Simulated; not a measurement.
## Mending a geometry relaxation on TiSe

System: TiSe (4 atoms in the cell, total charge +6).
Method of run A: DFT, PBEsol, plane waves, PAW, no spin polarisation.

The structure derives from a Materials Project entry. Some settings of this run were made unusual or wrong on purpose. Text and figures count atoms from 1; the logs count them from 0 in places.

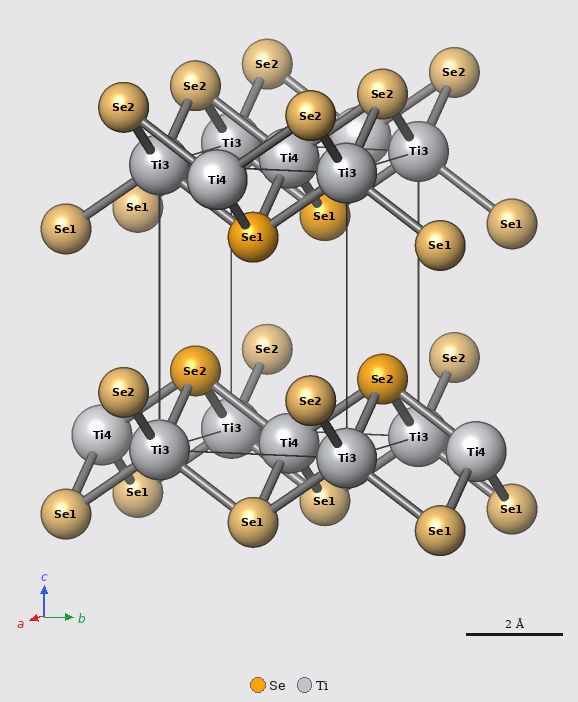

**Figure 1.** The starting structure (ball-and-stick view of the cell of the calculation, seen slightly off an axis; neighbours outside the cell are drawn fainter; atoms are numbered from 1 in the order of the input). An atom can appear more than once, as a periodic image. Near neighbours in the periodic cell (some may lie outside the picture): Se has 4 Ti at 2.53 Å; Ti has 4 Se at 2.53 Å.

**Input file, run A**
```yaml
crystal:
  lattice:
    - [4.178357, 0.0, 0.0]
    - [0.0, 4.178357, 0.0]
    - [0.0, 0.0, 5.984423]
  atoms:
    - { symbol: Se, position: [0.0, 0.5, 0.760556] }
    - { symbol: Se, position: [0.5, 0.0, 0.239444] }
    - { symbol: Ti, position: [0.0, 0.0, 0.0] }
    - { symbol: Ti, position: [0.5, 0.5, 0.0] }
hamiltonian:
  xc: pbesol
  pseudopotentials: { kind: paw }
kpoints:
  mp_grid: { grid: [7, 7, 5] }
scf:
  occupations: { method: fermi_dirac, width: 0.05 }
  max_iter: 100
output:
  forces: true
  stress: true
  eigenvalues: true
relax:
  f_tol: 0.01
  max_steps: 40
  cell: { stress_tol: 0.05 }
total_charge: 6
```

Command:
```bash
dft run input.yaml --threads 2 --pin off --max-ram 5632MiB --backend cpu --events-out ev --progress --plain --runs-dir out
```

Hardware: 2 threads of AMD EPYC (Zen 3), 16 GiB of memory available, shared host.

**Output, shortened to warnings, some set-up lines, iterations and results (run A)**
```
Basis set: ecut = 420 eV, 1989 PW (Γ), exchange–correlation on 60×60×90 points (8 copies of the dense FFT grid, shifted against one another)
Symmetry: 16 space group operations
k-points: 30 of 245
Initial density: superposition of atomic densities (neutral atoms scaled as one to the charged cell's electrons: chi_scale 0, normalization atom), corrected by the library's trained network
[...]
SCF iter   1: F=—  HF=-15872.119995 eV  |F-HF|=—  |Δ(HF+E_count)|=         —  Δρ=3.63e-1  dr2=1.45e2  ethr=1.77e-3  ⟨swp⟩=7.1  Hψ=3974  notcnv=0
SCF iter   2: F=—  HF=-15836.842574 eV  |F-HF|=—  |Δ(HF+E_count)|=    3.53e1  Δρ=1.29e-1  dr2=1.75e1  ethr=1.77e-3  ⟨swp⟩=6.1  Hψ=2972  notcnv=0
SCF iter   3: F=—  HF=-15833.162206 eV  |F-HF|=—  |Δ(HF+E_count)|=    3.68e0  Δρ=4.70e-2  dr2=3.14e0  ethr=1.77e-3  ⟨swp⟩=5.7  Hψ=3523  notcnv=0
SCF iter   4: F=—  HF=-15832.400340 eV  |F-HF|=—  |Δ(HF+E_count)|=   7.62e-1  Δρ=1.61e-2  dr2=3.87e-1  ethr=1.77e-3  ⟨swp⟩=4.3  Hψ=2262  notcnv=0
SCF iter   5: F=—  HF=-15832.384975 eV  |F-HF|=—  |Δ(HF+E_count)|=   1.54e-2  Δρ=9.50e-3  dr2=1.22e-1  ethr=7.74e-4  ⟨swp⟩=2.5  Hψ=1361  notcnv=0  defer=1
[... 172 lines ...]
SCF iter   6: F=—  HF=-15834.580202 eV  |F-HF|=—  |Δ(HF+E_count)|=  4.66e-10  Δρ=1.28e-6  dr2=2.61e-9  ethr=1.29e-10  ⟨swp⟩=2.0  Hψ=1593  notcnv=0
SCF iter   7: F=—  HF=-15834.580202 eV  |F-HF|=—  |Δ(HF+E_count)|=  8.55e-10  Δρ=6.31e-7  dr2=7.97e-10  ethr=5.23e-12  ⟨swp⟩=2.0  Hψ=1616  notcnv=0
SCF iter   8: F=-15834.580202 eV  HF=-15834.580202 eV  |F-HF|=7.28e-12  |Δ(HF+E_count)|=  2.33e-10  Δρ=1.12e-7  dr2=1.82e-11  ethr=1.00e-12  ⟨swp⟩=3.0  Hψ=3473  notcnv=0
SCF 18 converged in 8 iterations: F = -15834.580202 eV  dr2 = 1.82e-11
relax step  18: F+E_penalty+E_count = -15834.58020227 eV  Δ(F+E_penalty+E_count) = -1.025e-3 eV  max|allowed force component| = 4.692e-4 eV/Å  Δτ_max = 0.0000 Å  P = +0.037 …
basis re-selected at this cell: Δ(F+E_penalty+E_count) = -1.025e-3 eV, ΔP = +0.011 GPa vs the last step (what re-selecting the basis moved, of the pressure what is left beyond the Pulay correction that the steps carried, after the strain that the cell walked since its last selection, with what the …
SCF converged after 8 iterations
Free energy (F): -15834.580202 eV
Harris-Foulkes:  -15834.580202 eV  (|F-HF|=7.28e-12)
Internal energy: -15834.552832 eV  (E = F + TS)
E sigma→0 (E₀):  -15834.566517 eV
Entropy (-TS):   -0.027371 eV (-6.843 meV/atom)
Fermi energy:    4.918336 eV
--- Per-component energies (eV) ---
  E_band       = -1388.888081
  E_kinetic    = 675.906176
  E_local      = -7293.108529  (includes V_loc(G=0)·N_el)
  E_nonlocal   = -1173.429210
  E_hartree    = 3330.199390
  E_xc         = -336.024604
  E_vxc        = -355.425995  (∫ρ·V_xc dr)
  E_paw        = -5776.265407  (= ΣΔE_a)
  E_vpaw       = 96.771581  (= ΣTr[D̂ρ^β])
  E_aug_tail   = -0.000964  (compensation charges beyond the density's cutoff)
  E_ewald      = -5264.125353
  E_core_change = 2.295669  (= ΣΔE_core)
  E_smearing   = -0.027371  (= −TS)
  E_closure    = 0.000000  (closes the sum)
  E_deformation_potential = 79.062102  (in the stress; not in F)
  Σ components = -15834.580202   (vs F -15834.580202, Δ=0.00e0)
--- Forces (eV/Å), atoms counted from 1 ---
  atom   1  Se     0.00000000     0.00000000     0.00046919
  atom   2  Se     0.00000000     0.00000000    -0.00046919
  atom   3  Ti    -0.00000000     0.00000000    -0.00000000
  atom   4  Ti    -0.00000000     0.00000000    -0.00000000
  max |Σ_I F_I| component: 5.55e-17 eV/Å
--- Stress (GPa, compression-positive) ---
        0.042971       0.000000       0.000000
        0.000000       0.042971       0.000000
        0.000000       0.000000       0.025591
  P = ⅓ Tr σ = 0.0372 GPa (0.372 kbar)
--- Relaxed structure (16 steps of the walk, 16 accepted, 2 SCFs on fresh bases) ---
  F+E_penalty+E_count = -15834.58020227 eV   max|allowed force component| = 4.692e-4 eV/Å   (the final SCF, on the basis selected at the relaxed cell)
  cell:  # Å, volume = 109.8344 Å³
    - [5.337868246377454, 6.0067208543305286e-34, 0.0]
    - [4.957546945107463e-33, 5.337868246377454, 0.0]
    - [0.0, 0.0, 3.8548082131281105]
  atoms:
[...]
```

Question: What went wrong, and how is the input to be mended?

Answer: The input was spoiled on purpose: a charge that the system can't hold (`total_charge`). So large a charge makes the cell unphysical, and its energy depends on the uniform background. The run converged all the same; its numbers are those of the faulty input and shouldn't be used. The cell is charged and computed with a neutralising background, so its energy and pressure depend on the cell and aren't those of a real crystal.

A run of the same system that converges differs from this input as follows (lines with − go, lines with + come):
```diff
-  max_iter: 100
-total_charge: 6
```

**Output, shortened to warnings, some set-up lines, iterations and results (run B)**
```
Basis set: ecut = 420 eV, 1989 PW (Γ), exchange–correlation on 60×60×90 points (8 copies of the dense FFT grid, shifted against one another)
Symmetry: 16 space group operations
k-points: 30 of 245
Initial density: superposition of atomic densities (neutral atoms: chi_scale 0, normalization atom), corrected by the library's trained network
[...]
SCF iter   1: F=—  HF=-15799.473207 eV  |F-HF|=—  |Δ(HF+E_count)|=         —  Δρ=5.88e-3  dr2=3.25e-2  ethr=1.77e-3  ⟨swp⟩=5.7  Hψ=3920  notcnv=0
SCF iter   2: F=—  HF=-15799.468412 eV  |F-HF|=—  |Δ(HF+E_count)|=   4.79e-3  Δρ=2.72e-3  dr2=6.38e-3  ethr=5.80e-5  ⟨swp⟩=2.1  Hψ=2282  notcnv=0
SCF iter   3: F=—  HF=-15799.466317 eV  |F-HF|=—  |Δ(HF+E_count)|=   2.10e-3  Δρ=8.21e-4  dr2=8.18e-4  ethr=1.14e-5  ⟨swp⟩=2.0  Hψ=2040  notcnv=0
SCF iter   4: F=—  HF=-15799.466139 eV  |F-HF|=—  |Δ(HF+E_count)|=   1.78e-4  Δρ=2.26e-4  dr2=7.03e-5  ethr=1.46e-6  ⟨swp⟩=2.0  Hψ=1314  notcnv=0
SCF iter   5: F=—  HF=-15799.466046 eV  |F-HF|=—  |Δ(HF+E_count)|=   9.35e-5  Δρ=4.84e-5  dr2=3.42e-6  ethr=1.25e-7  ⟨swp⟩=2.0  Hψ=1499  notcnv=0
[... 57 lines ...]
SCF iter   4: F=—  HF=-15799.538568 eV  |F-HF|=—  |Δ(HF+E_count)|=   2.58e-8  Δρ=1.83e-6  dr2=1.34e-9  ethr=9.33e-11  ⟨swp⟩=2.0  Hψ=1789  notcnv=0
SCF iter   5: F=—  HF=-15799.538568 eV  |F-HF|=—  |Δ(HF+E_count)|=  7.28e-12  Δρ=4.38e-7  dr2=2.00e-10  ethr=2.39e-12  ⟨swp⟩=2.0  Hψ=1863  notcnv=0
SCF iter   6: F=-15799.538568 eV  HF=-15799.538568 eV  |F-HF|=1.09e-11  |Δ(HF+E_count)|=  3.64e-12  Δρ=1.15e-7  dr2=1.99e-11  ethr=1.00e-12  ⟨swp⟩=4.0  Hψ=3606  notcnv=0
SCF 8 converged in 6 iterations: F = -15799.538568 eV  dr2 = 1.99e-11
relax step   8: F+E_penalty+E_count = -15799.53856791 eV  Δ(F+E_penalty+E_count) = +1.108e-3 eV  max|allowed force component| = 2.415e-4 eV/Å  Δτ_max = 0.0000 Å  P = -0.004 …
basis re-selected at this cell: Δ(F+E_penalty+E_count) = +1.108e-3 eV, ΔP = +0.003 GPa vs the last step (what re-selecting the basis moved, of the pressure what is left beyond the Pulay correction that the steps carried, after the strain that the cell walked since its last selection, with what the …
SCF converged after 6 iterations
Free energy (F): -15799.538568 eV
Harris-Foulkes:  -15799.538568 eV  (|F-HF|=1.09e-11)
Internal energy: -15799.510631 eV  (E = F + TS)
E sigma→0 (E₀):  -15799.524600 eV
Entropy (-TS):   -0.027937 eV (-6.984 meV/atom)
Fermi energy:    9.630172 eV
--- Per-component energies (eV) ---
  E_band       = -1155.198145
  E_kinetic    = 786.421603
  E_local      = -7434.189365  (includes V_loc(G=0)·N_el)
  E_nonlocal   = -1164.534261
  E_hartree    = 3502.405932
  E_xc         = -401.328290
  E_vxc        = -440.909714  (∫ρ·V_xc dr)
  E_paw        = -5781.883647  (= ΣΔE_a)
  E_vpaw       = 93.202454  (= ΣTr[D̂ρ^β])
  E_aug_tail   = -0.000939  (compensation charges beyond the density's cutoff)
  E_ewald      = -5308.697333
  E_core_change = 2.295669  (= ΣΔE_core)
  E_smearing   = -0.027937  (= −TS)
  E_closure    = -0.000000  (closes the sum)
  Σ components = -15799.538568   (vs F -15799.538568, Δ=0.00e0)
--- Forces (eV/Å), atoms counted from 1 ---
  atom   1  Se     0.00000000     0.00000000     0.00024149
  atom   2  Se     0.00000000     0.00000000    -0.00024149
  atom   3  Ti     0.00000000     0.00000000     0.00000000
  atom   4  Ti     0.00000000     0.00000000     0.00000000
  max |Σ_I F_I| component: 2.71e-20 eV/Å
--- Stress (GPa, compression-positive) ---
       -0.006725       0.000000       0.000000
        0.000000      -0.006725       0.000000
        0.000000       0.000000       0.002589
  P = ⅓ Tr σ = -0.0036 GPa (-0.036 kbar)
--- Relaxed structure (7 steps of the walk, 7 accepted, 1 SCFs on fresh bases) ---
  F+E_penalty+E_count = -15799.53856791 eV   max|allowed force component| = 2.415e-4 eV/Å   (the final SCF, on the basis selected at the relaxed cell)
  cell:  # Å, volume = 90.5952 Å³
    - [4.126855979573623, 5.98002431720017e-34, 0.0]
[...]
```

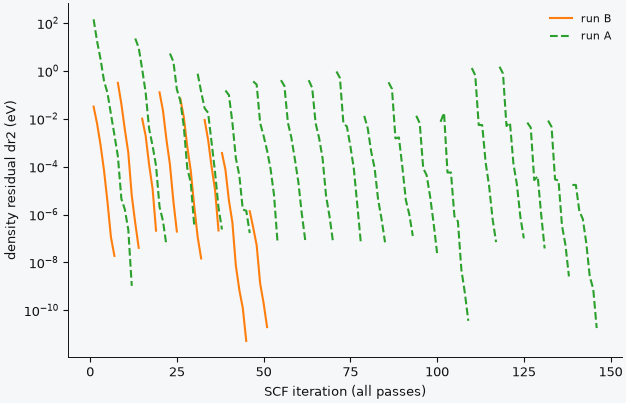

**Figure 2.** Convergence of the two runs: density residual dr2 against the SCF iteration. A break in a curve parts two SCF passes. Run B takes 51 iterations in all, and run A takes 146.

**The two runs side by side**

| quantity | run A | run B |
| --- | --- | --- |
| outcome | converged | converged |
| free energy per atom (eV) | −3958.6451 | −3949.8846 |
| energy per atom, smearing taken to zero (eV) | −3958.6416 | −3949.8811 |
| gap on the mesh (eV) | 0.00 | 0.00 |
| pressure (GPa) | 0.04 | 0.00 |
| volume per atom (Å³) | 27.46 | 22.65 |
| largest force (eV/Å) | 0.000 | 0.000 |
| SCF iterations | 146 | 51 |
| irreducible k-points | 30 | 30 |
| wall time (shared host) | 1.8 min | 45 s |

The total energies belong to different systems, so their difference says nothing on which is more stable or more accurate. The volume per atom goes from 27.46 to 22.65 Å³. A charged cell is computed with a uniform neutralising background, so its energy and pressure depend on the cell and aren't those of a real crystal. The SCF takes 51 iterations over all geometry steps against 146. On the same kind of shared host run B took about 0.41 times as long.
